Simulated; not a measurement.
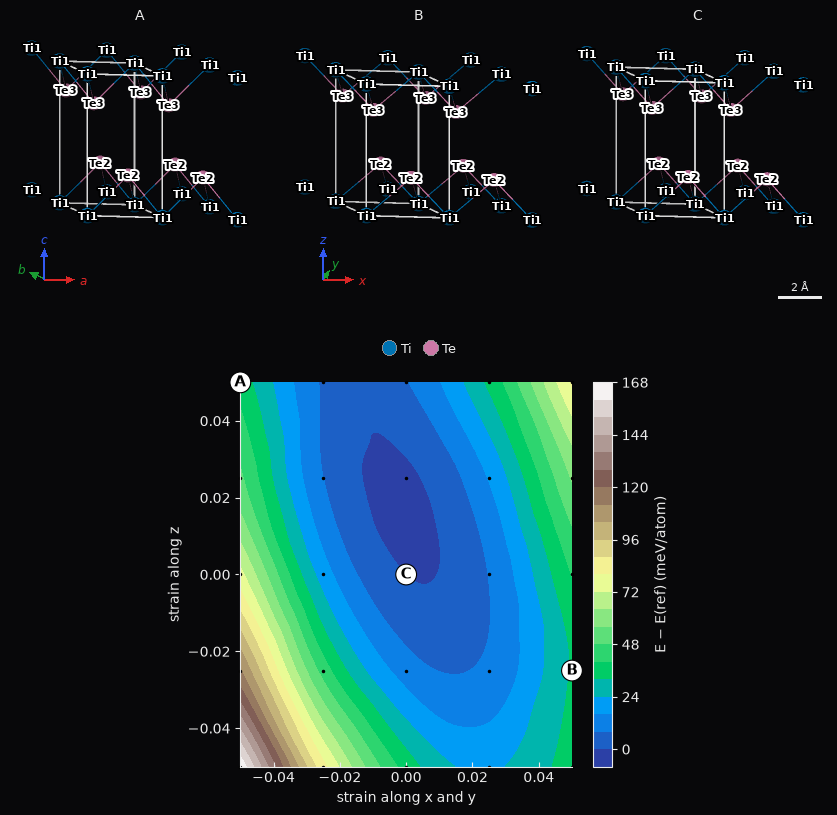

Energy scan for solid TiTe$_{2}$ (P-3m1), in which the cell is strained equally along x and y and separately along z, with the atoms kept at their fractional coordinates. x, y and z are the Cartesian axes of the input. The map is interpolated between the computed points (dots). The lettered frames are marked on it. A ball-and-stick model of the cell of the calculation, repeated 2 × 2 × 1 with one cell outlined, seen slightly off an axis.

All numbers below come from DFT PBE, scalar-relativistic, plane waves, PAW. (plane-wave cutoff 420 eV; k-point mesh 12 × 12 × 8; occupations gaussian; smearing width 0.15 eV; no spin polarisation). Energies (free energies at the smearing named) are counted from the cell as listed in its source, which wasn't relaxed.

What does the map show?

Answer. In pairs of (strain along x and y; strain along z): the lowest computed point lies at (0.000, 0.025) (−1.2 meV/atom), the highest at (−0.050, −0.050) (166.0 meV/atom). The valley is tilted: raising the in-plane strain is made harder by raising the strain along z. Over the ranges scanned the energy rises more along the first axis, the in-plane strain. The pressure runs from −6.1 GPa at (0.050, 0.050) to 14.7 GPa at (−0.050, −0.050). The frames lie at A (−0.050, 0.050): 36.3 meV/atom, B (0.050, −0.025): 32.7 meV/atom, C (0.000, 0.000): 0.0 meV/atom.

Limits of the set-up: without a dispersion correction the spacing of layers or molecules that only dispersion holds together is unreliable.

Cost: 25 of the runs behind this (PBE single point; inputs of 3 atoms) needed 11 to 20 s of wall time each (median 12 s), on one thread of Arm Neoverse V2. Launch command: `dft run input.yaml --threads 1 --pin off --max-ram 2560MiB --backend cpu --events-out ev --progress --plain --runs-dir out`. The hosts were shared, and the program was a development build.
